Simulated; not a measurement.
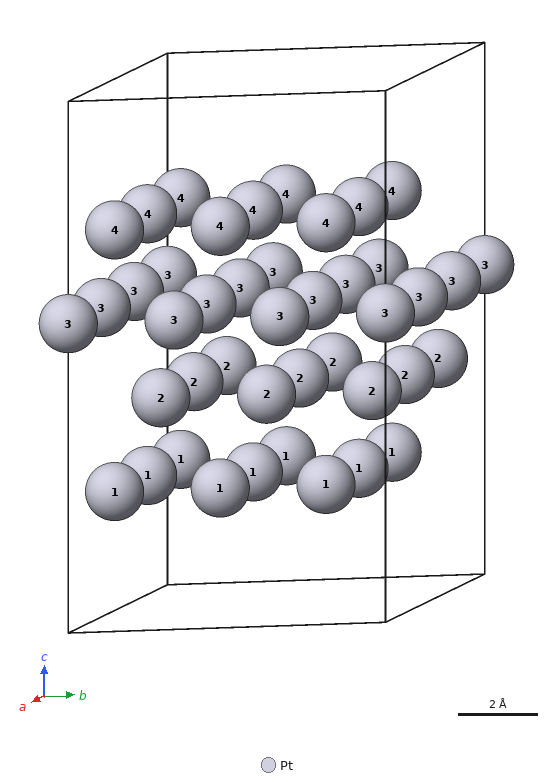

Figure 1. The structure as given in the input (spheres-only view of the 3 × 3 repeat of the cell, with the vacuum cut short, seen slightly off an axis; atoms are numbered from 1 in the order of the input). An atom can appear more than once, as a periodic image.

## Pt: geometry relaxation (part 1 of 2)

System: Pt (slab, 4 atoms in the cell).
Method: DFT PBEsol, scalar-relativistic, plane waves, PAW, no spin polarisation.

The structure derives from an entry of the Crystallography Open Database. The input holds or restrains some coordinates. It belongs to a series of runs on one base structure; here: clean slab, lower half held. Figures and captions count atoms from 1; the log counts them from 0 in places.

## Output
```
Engine: dft, aarch64-unknown-linux-gnu
Pseudopotentials: kind: paw
Pseudopotential: Pt, paw, valence charge 18, recommended cutoff 420 eV (normal), Pt.paw
Functional definition: PBEsol
  exchange = pbesol_x
  correlation = pbesol_c
Crystal: 4 atoms, lattice volume = 158.114 Å³
Basis set: ecut = 420 eV, 3103 PW (Γ), exchange–correlation on 40×40×320 points (8 copies of the dense FFT grid, shifted against one another)
Bands: 44, of which v1, the nominal top of the filled ones, is band 36 counted from 1 (35 counted from 0)
Symmetry: 6 space group operations
k-points: 19 of 144 (time reversal used)
Non-local potential: Pt, projectors of the file, l = 0: 3, l = 1: 2, l = 2: 2, l = 3: 1
PAW form: soft (Blöchl's): semilocal exchange-correlation on the pseudo side does not see the compensation charge
PAW frozen core: Pt, regenerated for the run's functional, and the local potential with it (the file was generated under x = pbe(κ = 0.804, μ = 0.2195149727645171), c = pbe(β = 0.06672455060314922))
PAW one-centre angular grid: Pt, 590 points (default); XC on 64 Gauss nodes
Initial density: superposition of atomic densities (neutral atoms: chi_scale 0, normalization atom), corrected by the library's trained network
Initial wavefunctions: pseudopotential atomic-orbital guess
Functional: x = pbesol(κ = 0.804, μ = 0.12345679012345678), c = pbesol(β = 0.046)
SCF iter   1: F=—  HF=-49533.829031 eV  |F-HF|=—  |Δ(HF+E_count)|=         —  Δρ=7.49e-3  dr2=3.25e-1  ethr=1.77e-3  p=-0.000 e·Å  D=-5.58e-14 V/Å  ΔV_dip=0.00 eV  dr2_dipole=2.24e-7  V_vac-E_F(+/−)=5.34/5.34 eV  ⟨swp⟩=8.8  Hψ=3869  notcnv=0  defer=4
efield: sawtooth ramp at fractional position 0.9500 (placed from the atoms, in the widest stretch of the axis that holds none; the zero of the levels goes with the place), width 0.1000; the density the first Hamiltonian is built on has a dipole p = -0.000 e·Å; the dipole correction subtracts the counter field D = -5.58e-14 V/Å, which shifts the + side's vacuum level by +0.00 eV against the − side's; the planar-averaged density in the ramp window peaks in size at 1.1e-5 e/Å³
preconditioner: auto → LDOS  [metal: Δε(μ)=0.015 eV  Ē_g=7.811 eV  σ=0.100 eV  W_gap=0.08  n_scr=18 (ndim 8)  ℏωp=18.7 eV  f_vac=0.565  D(μ)=5.12/eV (n_scr^D=18)  β→1.0]
SCF iter   2: F=—  HF=-49533.827196 eV  |F-HF|=—  |Δ(HF+E_count)|=   1.83e-3  Δρ=5.35e-3  dr2=6.53e-2  ethr=4.51e-4  p=0.000 e·Å  D=5.01e-5 V/Å  ΔV_dip=-0.00 eV  dr2_dipole=4.14e-7  V_vac-E_F(+/−)=6.08/6.08 eV  ⟨swp⟩=2.7  Hψ=1407  notcnv=0  defer=36
SCF iter   3: F=—  HF=-49533.815281 eV  |F-HF|=—  |Δ(HF+E_count)|=   1.19e-2  Δρ=1.44e-3  dr2=2.84e-2  ethr=9.07e-5  p=-0.000 e·Å  D=-1.92e-5 V/Å  ΔV_dip=0.00 eV  dr2_dipole=1.04e-9  V_vac-E_F(+/−)=5.75/5.75 eV  ⟨swp⟩=2.1  Hψ=1302  notcnv=0  defer=36
SCF iter   4: F=—  HF=-49533.814264 eV  |F-HF|=—  |Δ(HF+E_count)|=   1.02e-3  Δρ=1.03e-3  dr2=5.42e-3  ethr=3.95e-5  p=0.000 e·Å  D=2.07e-5 V/Å  ΔV_dip=-0.00 eV  dr2_dipole=4.60e-8  V_vac-E_F(+/−)=5.81/5.81 eV  ⟨swp⟩=2.2  Hψ=1104  notcnv=0  defer=36
SCF iter   5: F=—  HF=-49533.813719 eV  |F-HF|=—  |Δ(HF+E_count)|=   5.45e-4  Δρ=3.71e-4  dr2=5.13e-4  ethr=7.53e-6  p=0.000 e·Å  D=5.71e-7 V/Å  ΔV_dip=-0.00 eV  dr2_dipole=9.68e-9  V_vac-E_F(+/−)=5.83/5.83 eV  ⟨swp⟩=2.2  Hψ=1162  notcnv=0  defer=33
SCF iter   6: F=—  HF=-49533.813715 eV  |F-HF|=—  |Δ(HF+E_count)|=   3.23e-6  Δρ=1.07e-4  dr2=7.57e-5  ethr=7.12e-7  p=-0.000 e·Å  D=-6.54e-6 V/Å  ΔV_dip=0.00 eV  dr2_dipole=2.00e-9  V_vac-E_F(+/−)=5.82/5.82 eV  ⟨swp⟩=2.3  Hψ=1180  notcnv=0  defer=33
SCF iter   7: F=-49533.813718 eV  HF=-49533.813716 eV  |F-HF|=1.96e-6  |Δ(HF+E_count)|=   4.97e-7  Δρ=2.30e-5  dr2=3.45e-7  ethr=3.12e-8  p=0.000 e·Å  D=2.42e-6 V/Å  ΔV_dip=-0.00 eV  dr2_dipole=1.12e-12  V_vac-E_F(+/−)=5.82/5.82 eV  ⟨swp⟩=13.2  Hψ=4084  notcnv=0
SCF 1 converged in 7 iterations: F = -49533.813718 eV  dr2 = 3.45e-7
  greatest PAW one-centre occupation: 1.000 electrons in one spin orbital (limit 2), on the Pt atom at site 2 (counted from 0), in its partial waves of l = 0
relax step   1: F+E_penalty+E_count = -49533.81371795 eV  Δ(F+E_penalty+E_count) = +0.000e0 eV  max|allowed force component| = 2.124e-1 eV/Å  Δτ_max = 0.0000 Å  (7 SCF iters, dr2 threshold 2.25e-5 eV, accepted)
Initial density: handed on by an earlier stage of this run
Initial wavefunctions: those handed on with the density
iter 1 solved again at ethr=1.63e-5 eV; its pass at ethr=3.10e-3 eV (dr2=1.17e-2 eV) is discarded
SCF iter   1: F=—  HF=-49533.815822 eV  |F-HF|=—  |Δ(HF+E_count)|=         —  Δρ=3.97e-3  dr2=1.14e-2  ethr=1.63e-5  p=0.000 e·Å  D=2.20e-6 V/Å  ΔV_dip=-0.00 eV  dr2_dipole=2.44e-7  V_vac-E_F(+/−)=5.80/5.80 eV  ⟨swp⟩=2.2  Hψ=3046  notcnv=0  defer=36
efield: sawtooth ramp at fractional position 0.9500 (handed on by an earlier solve), width 0.1000; the density the first Hamiltonian is built on has a dipole p = 0.000 e·Å; the dipole correction subtracts the counter field D = 2.20e-6 V/Å, which shifts the + side's vacuum level by -0.00 eV against the − side's; the planar-averaged density in the ramp window peaks in size at 1.7e-6 e/Å³
preconditioner: auto → LDOS  [metal: Δε(μ)=0.069 eV  Ē_g=7.907 eV  σ=0.100 eV  W_gap=0.35  n_scr=18 (ndim 8)  ℏωp=18.7 eV  f_vac=0.567  D(μ)=5.73/eV (n_scr^D=18)  β→1.0]
SCF iter   2: F=—  HF=-49533.815440 eV  |F-HF|=—  |Δ(HF+E_count)|=   3.82e-4  Δρ=1.82e-3  dr2=1.39e-2  ethr=1.58e-5  p=-0.004 e·Å  D=-4.21e-3 V/Å  ΔV_dip=0.10 eV  dr2_dipole=3.58e-3  V_vac-E_F(+/−)=5.90/5.80 eV  ⟨swp⟩=2.1  Hψ=1447  notcnv=0  defer=36
SCF iter   3: F=—  HF=-49533.812875 eV  |F-HF|=—  |Δ(HF+E_count)|=   2.56e-3  Δρ=4.38e-4  dr2=9.45e-4  ethr=1.58e-5  p=0.001 e·Å  D=9.37e-4 V/Å  ΔV_dip=-0.02 eV  dr2_dipole=7.88e-5  V_vac-E_F(+/−)=5.78/5.80 eV  ⟨swp⟩=2.0  Hψ=1281  notcnv=0  defer=36
SCF iter   4: F=—  HF=-49533.812787 eV  |F-HF|=—  |Δ(HF+E_count)|=   8.85e-5  Δρ=1.43e-4  dr2=7.00e-5  ethr=1.31e-6  p=-0.000 e·Å  D=-2.25e-4 V/Å  ΔV_dip=0.01 eV  dr2_dipole=3.95e-7  V_vac-E_F(+/−)=5.81/5.80 eV  ⟨swp⟩=2.3  Hψ=1241  notcnv=0  defer=36
SCF iter   5: F=—  HF=-49533.812777 eV  |F-HF|=—  |Δ(HF+E_count)|=   9.50e-6  Δρ=6.54e-5  dr2=3.11e-5  ethr=9.72e-8  p=-0.000 e·Å  D=-6.13e-5 V/Å  ΔV_dip=0.00 eV  dr2_dipole=9.61e-7  V_vac-E_F(+/−)=5.81/5.80 eV  ⟨swp⟩=2.7  Hψ=1385  notcnv=0  defer=36
SCF iter   6: F=—  HF=-49533.812776 eV  |F-HF|=—  |Δ(HF+E_count)|=   1.58e-6  Δρ=3.21e-5  dr2=1.62e-5  ethr=4.32e-8  p=-0.000 e·Å  D=-1.37e-4 V/Å  ΔV_dip=0.00 eV  dr2_dipole=5.77e-7  V_vac-E_F(+/−)=5.81/5.80 eV  ⟨swp⟩=1.6  Hψ=1018  notcnv=0  defer=36
SCF iter   7: F=-49533.812773 eV  HF=-49533.812775 eV  |F-HF|=1.88e-6  |Δ(HF+E_count)|=   2.88e-7  Δρ=1.27e-5  dr2=1.96e-6  ethr=3.92e-9  p=-0.000 e·Å  D=-1.87e-4 V/Å  ΔV_dip=0.00 eV  dr2_dipole=1.66e-7  V_vac-E_F(+/−)=5.81/5.80 eV  ⟨swp⟩=11.7  Hψ=3992  notcnv=0
SCF 2 converged in 7 iterations: F = -49533.812773 eV  dr2 = 1.96e-6
  greatest PAW one-centre occupation: 1.000 electrons in one spin orbital (limit 2), on the Pt atom at site 1 (counted from 0), in its partial waves of l = 0
relax step   2: F+E_penalty+E_count = -49533.81277337 eV  Δ(F+E_penalty+E_count) = +9.446e-4 eV  max|allowed force component| = 2.752e-1 eV/Å  Δτ_max = 0.0529 Å  (7 SCF iters, dr2 threshold 2.82e-6 eV, rejected (line search))
SCF iter   1: F=—  HF=-49533.816716 eV  |F-HF|=—  |Δ(HF+E_count)|=         —  Δρ=1.99e-3  dr2=2.92e-3  ethr=3.98e-5  p=-0.000 e·Å  D=-1.87e-4 V/Å  ΔV_dip=0.00 eV  dr2_dipole=2.01e-4  V_vac-E_F(+/−)=5.82/5.81 eV  ⟨swp⟩=3.1  Hψ=1955  notcnv=0  defer=37
efield: sawtooth ramp at fractional position 0.9500 (handed on by an earlier solve), width 0.1000; the density the first Hamiltonian is built on has a dipole p = -0.000 e·Å; the dipole correction subtracts the counter field D = -1.87e-4 V/Å, which shifts the + side's vacuum level by +0.00 eV against the − side's; the planar-averaged density in the ramp window peaks in size at 1.3e-6 e/Å³
preconditioner: auto → LDOS  [metal: Δε(μ)=0.074 eV  Ē_g=7.896 eV  σ=0.100 eV  W_gap=0.36  n_scr=18 (ndim 8)  ℏωp=18.7 eV  f_vac=0.567  D(μ)=5.61/eV (n_scr^D=18)  β→1.0]
SCF iter   2: F=—  HF=-49533.816670 eV  |F-HF|=—  |Δ(HF+E_count)|=   4.60e-5  Δρ=9.31e-4  dr2=3.66e-3  ethr=4.05e-6  p=0.002 e·Å  D=2.03e-3 V/Å  ΔV_dip=-0.05 eV  dr2_dipole=1.04e-3  V_vac-E_F(+/−)=5.77/5.82 eV  ⟨swp⟩=2.8  Hψ=1884  notcnv=0  defer=37
SCF iter   3: F=—  HF=-49533.816027 eV  |F-HF|=—  |Δ(HF+E_count)|=   6.43e-4  Δρ=2.35e-4  dr2=2.83e-4  ethr=4.05e-6  p=-0.001 e·Å  D=-7.17e-4 V/Å  ΔV_dip=0.02 eV  dr2_dipole=4.63e-5  V_vac-E_F(+/−)=5.83/5.81 eV  ⟨swp⟩=2.0  Hψ=1250  notcnv=0  defer=37
SCF iter   4: F=—  HF=-49533.816000 eV  |F-HF|=—  |Δ(HF+E_count)|=   2.67e-5  Δρ=7.00e-5  dr2=1.90e-5  ethr=3.94e-7  p=-0.000 e·Å  D=-8.39e-5 V/Å  ΔV_dip=0.00 eV  dr2_dipole=7.32e-7  V_vac-E_F(+/−)=5.81/5.81 eV  ⟨swp⟩=2.3  Hψ=1224  notcnv=0  defer=37
SCF iter   5: F=—  HF=-49533.816008 eV  |F-HF|=—  |Δ(HF+E_count)|=   8.08e-6  Δρ=3.33e-5  dr2=6.82e-6  ethr=2.64e-8  p=-0.000 e·Å  D=-1.65e-4 V/Å  ΔV_dip=0.00 eV  dr2_dipole=5.01e-7  V_vac-E_F(+/−)=5.82/5.81 eV  ⟨swp⟩=2.6  Hψ=1333  notcnv=0  defer=37
SCF iter   6: F=—  HF=-49533.816008 eV  |F-HF|=—  |Δ(HF+E_count)|=   3.44e-7  Δρ=1.43e-5  dr2=3.17e-6  ethr=9.47e-9  p=-0.000 e·Å  D=-1.12e-4 V/Å  ΔV_dip=0.00 eV  dr2_dipole=1.94e-7  V_vac-E_F(+/−)=5.82/5.81 eV  ⟨swp⟩=2.2  Hψ=1146  notcnv=0  defer=37
SCF iter   7: F=—  HF=-49533.816008 eV  |F-HF|=—  |Δ(HF+E_count)|=   4.79e-9  Δρ=7.09e-6  dr2=4.69e-7  ethr=4.40e-9  p=-0.000 e·Å  D=-9.25e-5 V/Å  ΔV_dip=0.00 eV  dr2_dipole=3.97e-8  V_vac-E_F(+/−)=5.81/5.81 eV  ⟨swp⟩=1.1  Hψ=819  notcnv=0  defer=37
SCF iter   8: F=-49533.816008 eV  HF=-49533.816008 eV  |F-HF|=2.90e-9  |Δ(HF+E_count)|=   3.34e-8  Δρ=3.01e-6  dr2=2.34e-8  ethr=1.39e-10  p=-0.000 e·Å  D=-7.72e-5 V/Å  ΔV_dip=0.00 eV  dr2_dipole=2.19e-9  V_vac-E_F(+/−)=5.81/5.81 eV  ⟨swp⟩=12.0  Hψ=4260  notcnv=0
SCF 3 converged in 8 iterations: F = -49533.816008 eV  dr2 = 2.34e-8
relax step   3: F+E_penalty+E_count = -49533.81600764 eV  Δ(F+E_penalty+E_count) = -2.290e-3 eV  max|allowed force component| = 8.003e-3 eV/Å  Δτ_max = 0.0257 Å  (8 SCF iters, accepted)
```

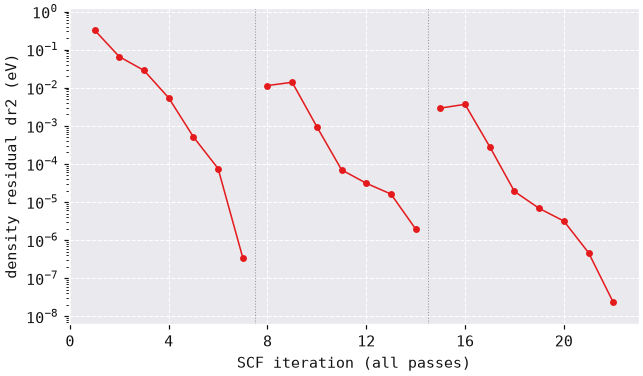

Figure 2. Convergence of the self-consistent field: density residual dr2 against the SCF iteration. The dotted lines part the SCF passes of the relaxation: geometry steps, rejected trials and re-solves on a re-selected basis. The passes take 7, 7 and 8 iterations.

A run of the PBEsol relaxation behind this (4 atoms in its input) needed 16 s of wall time on 2 threads of Intel Xeon Platinum 8375C (Ice Lake), with a peak memory of 0.5 GiB. Launch command: `dft run input.yaml --threads 2 --pin off --max-ram 5120MiB --backend cpu --events-out ev --progress --plain --runs-dir out`. The host was shared, so the time is rough. The program was a development build.
